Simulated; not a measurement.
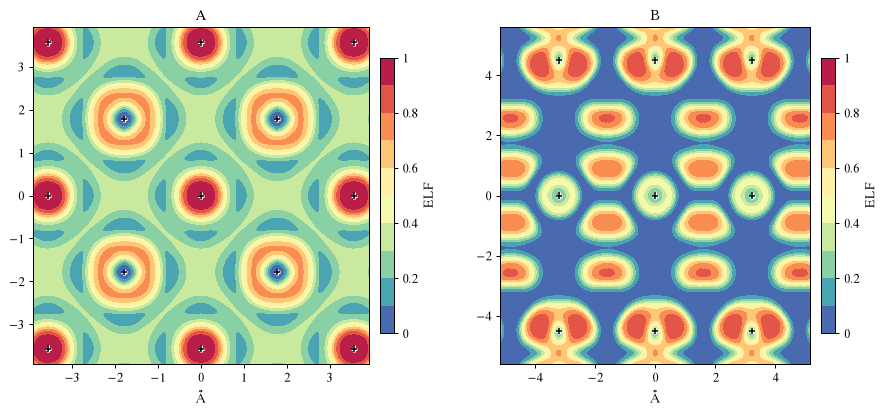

The ELF of 2 systems, each on a plane through atoms (crosses mark nuclei in the plane).

Theory: DFT r2SCAN, scalar-relativistic, plane waves, PAW.

System 1: Co₃W, the (100) plane of the calculation cell. Space group Pm-3m; a structure from a database of computed crystals, not necessarily the ambient phase; spin-polarised.

```
Co W
1.0
     3.56466    0.00000    0.00000
     0.00000    3.56466    0.00000
     0.00000    0.00000    7.12932
Co W
6 2
Direct
  0.50000 0.50000 0.00000
  0.50000 0.50000 0.50000
  0.50000 0.00000 0.25000
  0.50000 0.00000 0.75000
  0.00000 0.50000 0.25000
  0.00000 0.50000 0.75000
  0.00000 0.00000 0.00000
  0.00000 0.00000 0.50000
```

System 2: MgO₂, the (100) plane of the conventional cell. Space group R-3m; a structure from a database of computed crystals, not necessarily the ambient phase; computed pressure about −5 GPa in this cell.

```
CELL_PARAMETERS angstrom
3.20952 0.00000 0.00000
-1.60476 2.77953 0.00000
0.00000 0.00000 10.48194
ATOMIC_POSITIONS crystal
Mg 0.00000 0.00000 0.00000
Mg 0.66667 0.33333 0.33333
Mg 0.33333 0.66667 0.66667
O 0.33333 0.66667 0.09545
O 0.00000 0.00000 0.42879
O 0.66667 0.33333 0.76212
O 0.33333 0.66667 0.23788
O 0.00000 0.00000 0.57121
O 0.66667 0.33333 0.90455
```

### Match each panel to its system.

Panel A is system 1, Co₃W: the plane holds Co and W. Co–W (2.52 Å): the ELF is about 0.30 at the midpoint: no shared electron pair shows on this line. Panel B is system 2, MgO₂: the plane holds Mg and O.

Time and hardware: of two timed runs behind this (r2SCAN single point; inputs of 3 to 8 atoms), the shorter needed 7.4 s of wall time and the longer 5.1 min, on 1 to 2 threads of Intel Xeon 6975P-C (Granite Rapids) or Intel Xeon at 2.5 GHz (Skylake/Cascade Lake). Launch command of the longer: `dft run input.yaml --threads 2 --pin off --max-ram 5120MiB --backend cpu --events-out ev --progress --plain --runs-dir out`. The hosts were shared, so the times are rough. The program was a development build.
